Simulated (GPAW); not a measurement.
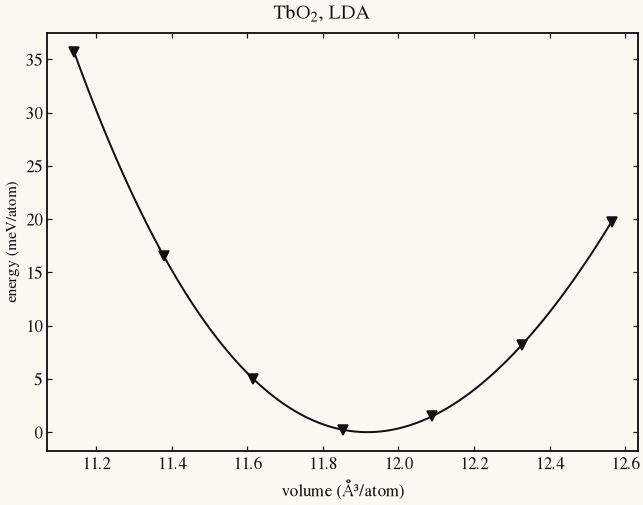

Plotted: energy against volume for TbO₂, space group Fm-3m (No. 225).

Starting cell:
```xyz
3
Lattice="0.0000 2.6100 2.6100 2.6100 0.0000 2.6100 2.6100 2.6100 0.0000" Properties=species:S:1:pos:R:3 pbc="T T T"
Tb    0.0000    0.0000    0.0000
O     3.9150    3.9150    3.9150
O     1.3050    1.3050    1.3050
```

Method: PAW DFT in plane waves, on a grid or in atomic orbitals, collinear spins; energies at scaled volumes of the given cell, shape and fractions fixed, counted from the fit's minimum, third-order Birch-Murnaghan fit (GPAW 26.7.0). Level: LDA, collinear spin.

- k mesh: 6×6×6
- occupations: Fermi–Dirac
- smearing width: 0.05 eV
- potentials: GPAW PAW data sets (gpaw data 1.2.1)
- wave cutoff: 800 eV
- program settings: basis pw

From this curve and the settings, what does the calculation give for the pressure and cell moment at the same points?

The pressure falls from 15.41 GPa at volume 11.14 Å³/atom to −9.54 GPa at 12.56 Å³/atom, and changes sign near 11.91 Å³/atom. The cell moment falls from 6.98 μB at volume 11.14 Å³/atom to 6.96 μB at 12.56 Å³/atom.

```json
{"volume (Å³/atom)": "11.14", "pressure (GPa)": "15.41", "cell moment (μB)": "6.98"}
{"volume (Å³/atom)": "11.38", "pressure (GPa)": "10.03", "cell moment (μB)": "6.97"}
{"volume (Å³/atom)": "11.62", "pressure (GPa)": "5.21", "cell moment (μB)": "6.97"}
{"volume (Å³/atom)": "11.85", "pressure (GPa)": "0.89", "cell moment (μB)": "6.97"}
{"volume (Å³/atom)": "12.09", "pressure (GPa)": "-2.98", "cell moment (μB)": "6.97"}
{"volume (Å³/atom)": "12.33", "pressure (GPa)": "-6.44", "cell moment (μB)": "6.96"}
{"volume (Å³/atom)": "12.56", "pressure (GPa)": "-9.54", "cell moment (μB)": "6.96"}
```

Caveats: compensation charges of f shells cut short; may lie on a higher state.

Run time: the LDA equation of state behind this (3 atoms in its input) took 3.6 min of wall time on one thread of AMD EPYC 9R14 (Zen 4). The host was shared, so the time is rough.
